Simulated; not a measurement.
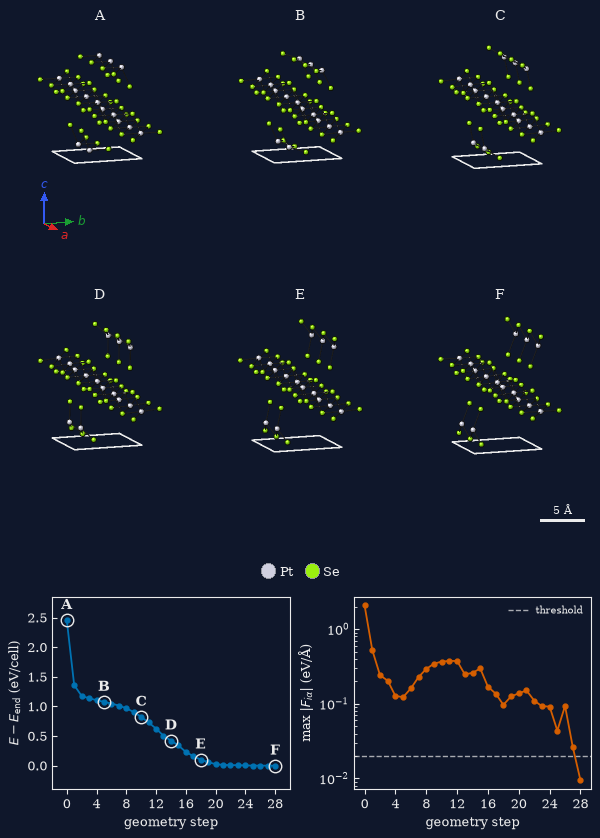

Frames of a relaxation of a slab of composition Pt3Se5 (cut from the P-3m1 phase), marked on the history of the run. A ball-and-stick model of the 2 × 1 repeat of the cell, outlined in the plane, without the vacuum (origin shifted), seen slightly off an axis.

Case: (0 1 2) slab, atoms relaxed. The slab is the (0 1 2) face of PtSe2.

The calculation used DFT PBEsol, scalar-relativistic, plane waves, PAW. Settings: plane-wave cutoff 420 eV; k-point mesh 9 × 5 × 1; occupations gaussian; smearing width 0.1 eV; no spin polarisation; dipole correction; atoms relaxed in a fixed cell; force threshold 0.02 eV/Å; at most 60 steps.

> Describe the path.

Over 28 geometry steps the energy falls by 2.460 eV per cell of the calculation. Largest force component: 2.1 eV/Å at the start, 0.0095 eV/Å at the end. The largest moves relative to the structure's centre, 3.69 Å, are those of Se atoms. Largest moves by element: Se 3.69 Å, Pt 1.99 Å. The lattice vectors keep their values. Some distances before and after: Se–Se 3.183 → 6.559 Å, Se–Se 3.183 → 5.674 Å, Pt–Se 4.524 → 2.768 Å, Se–Se 3.183 → 2.838 Å. New near contacts form, among them: Pt–Se (4.52 → 2.77 Å). Among the angles between lasting bonds that change: Pt–Se–Pt 96.8° → 68.1°, Se–Pt–Se 96.8° → 119.5°, Pt–Se–Pt 96.8° → 105.7°. From step 0 to 5: Se atoms move most (0.46 Å), energy −1.383 eV per cell of the calculation. From step 5 to 10: Se atoms move most (0.97 Å), energy −0.252 eV per cell of the calculation. From step 10 to 14: Se atoms move most (0.78 Å), energy −0.401 eV per cell of the calculation. From step 14 to 18: Se atoms move most (0.79 Å), energy −0.321 eV per cell of the calculation. From step 18 to 28: Se atoms move most (0.77 Å), energy −0.103 eV per cell of the calculation.

Time and hardware: the PBEsol relaxation behind this (16 atoms in its input) took 81 min of wall time on 2 threads of Intel Xeon at 2.5 GHz (Skylake/Cascade Lake), with a peak memory of 2.5 GiB. Launch command: `dft run input.yaml --threads 2 --pin off --max-ram 5120MiB --backend cpu --events-out ev --progress --plain --runs-dir out`. The host was shared with other jobs. The program was a development build.
